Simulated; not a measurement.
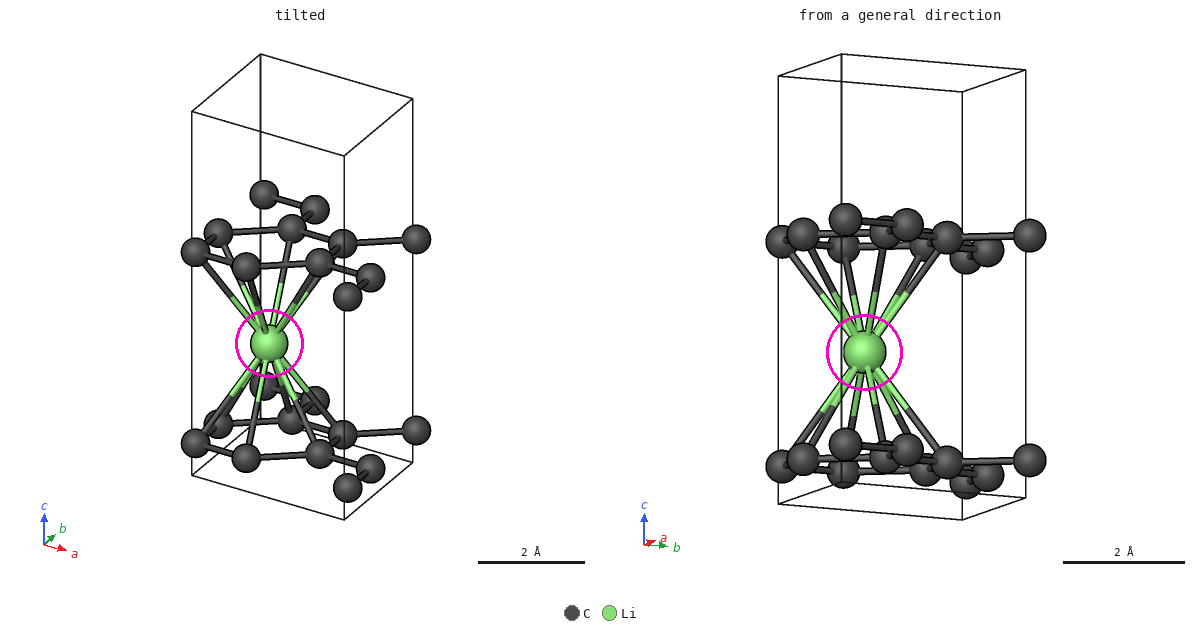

The crystal in a ball-and-stick representation, seen slightly off an axis and from a general direction. Atoms at the boundary of the supercell (the box) are drawn once for each face, edge or corner they touch. The host is C, in a cell of 12 sites, and the cell is neutral. A ring marks the defect's site.

> What defect is present?

An interstitial lithium atom. It is bonded to twelve C at about 2.4 Å.

The atoms were relaxed in the host's cell with DFT PBE+D3(BJ), scalar-relativistic, plane waves, PAW.

A run of the PBE+D3(BJ) relaxation behind this (13 atoms in its input) took 7.1 s of wall time on 4 threads of Arm Neoverse N1, with a peak memory of 0.45 GiB. The machine was shared, so the time is rough. The program was a development build.
